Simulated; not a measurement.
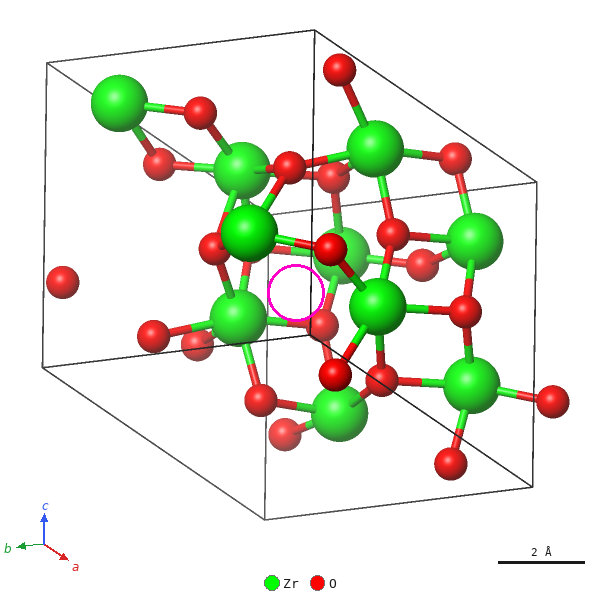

This ball-and-stick model is shown from a general direction. Atoms at the boundary of the supercell (the box) are drawn once for each face, edge or corner they touch. The host is ZrO2, in a cell of 24 sites, and the cell carries a charge of +2. A ring marks the defect's site.

**What imperfection does the supercell contain?**

An oxygen vacancy. Around the empty site lie three Zr and three O at about 2.2 to 2.5 Å.

Level of theory: DFT PBEsol, scalar-relativistic, plane waves, PAW. Settings were an energy cutoff of 420 eV, a 2×2×2 grid in reciprocal space, Gaussian smearing of 0.02 eV, collinear spins.

**Does the cell have a net magnetic moment?**

No net moment in this solution.

The atoms were relaxed in the host's cell with the program, DFT PBEsol, scalar-relativistic, plane waves, PAW.

Timing: the PBEsol relaxation behind this (23 atoms in its input) took 22 s of wall time on 8 threads of Intel Xeon Platinum 8581C (Emerald Rapids), with a peak memory of 1.5 GiB. The machine was shared, so the time is rough. The program was a development build.
